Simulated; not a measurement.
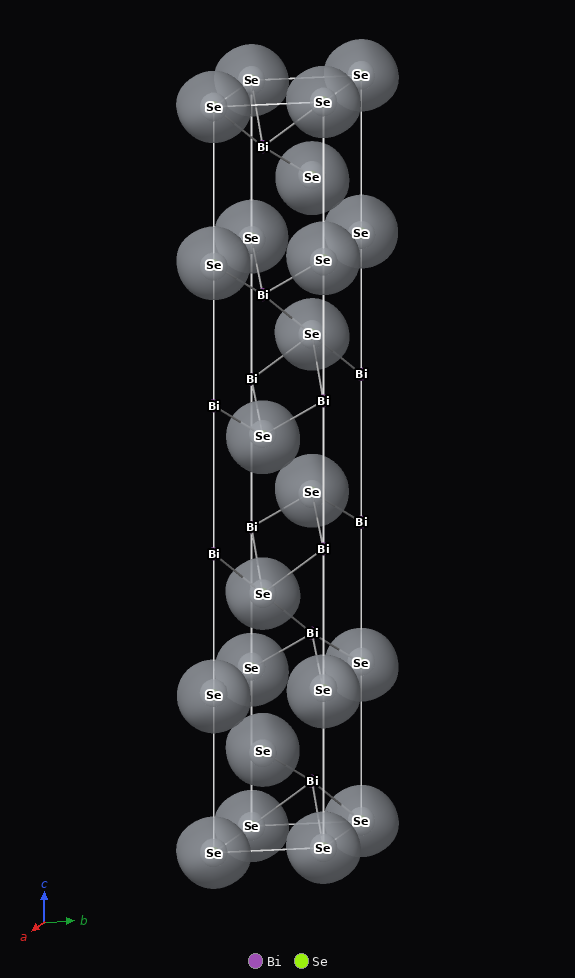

The picture shows: Bi$_{2}$Se$_{3}$. Isosurface of the ELF at 0.6 (grey), seen slightly off an axis. Only the valence region is drawn (cores and ρ < 0.01 e/Å³ removed). Sticks mark near contacts.

Space group R-3m.

Method: DFT r2SCAN, scalar-relativistic, plane waves, PAW.

Question: Where are the electrons localised?

Answer: The surface consists of nine regions wrapped around Se (the valence shell of each), counted in one cell of 15 atoms. Regions shared between cells count once.

Values along some short contacts:
Bi–Se (2.85 Å): the ELF is about 0.50 at the midpoint and 0.35 at its lowest between the atoms. Bi–Se (3.07 Å): the ELF is about 0.30 at the midpoint.

Question: Does the calculation give a band gap?

Answer: It is gapped, with a Kohn–Sham gap of 0.49 eV on the k-point mesh, an upper bound to the gap of this method.

Cost: a run of the r2SCAN single point behind this (5 atoms in its input) took 3.5 min of wall time on one thread of Arm Neoverse V1, with a peak memory of 1.4 GiB. The host was shared with other jobs. The program was a development build.
